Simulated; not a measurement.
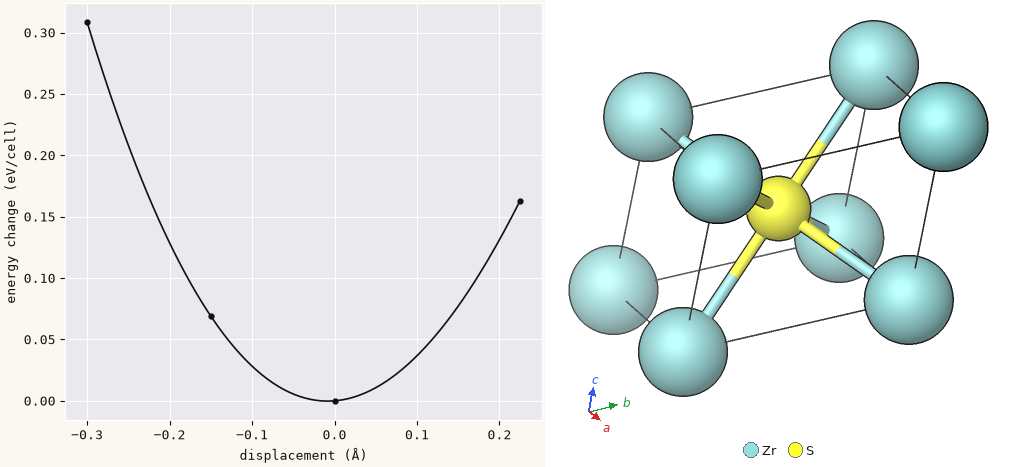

Plotted: energy change against displacement for ZrS, space group Fm-3m (No. 225). The cell is drawn beside the plot.

Structure:
```
CELL_PARAMETERS angstrom
0.00000 2.58308 2.58308
2.58308 0.00000 2.58308
2.58308 2.58308 0.00000
ATOMIC_POSITIONS crystal
Zr 0.00000 0.00000 0.00000
S 0.50000 0.50000 0.50000
```

How it was computed, with an electronic-structure code: all atoms of one element of a crystal moved along a line, all else fixed, by plane-wave density functional theory with PAW datasets, free energies less that of the undisturbed cell; scalar-relativistic. Level: PBEsol, no spin polarisation.

- wave cutoff: 420 eV
- k mesh: 20×20×20
- occupations: Gaussian
- smearing width: 0.15 eV
- k shift: (0, 0, 0) (mesh steps)
- start: relaxed
- moved element: Zr
- direction: (0.7071, −0.7071, 0) (Cartesian unit vector)

> Is the given structure stable along this path?

Yes: the energy rises on both sides of the starting structure, which is therefore a minimum along this path.

Cost: 4 of the runs behind this (PBEsol single point; inputs of 2 atoms) took 5.3 to 30 s of wall time each, on one thread of Intel Xeon 6975P-C (Granite Rapids). The hosts were shared with other jobs. The program was a development build.
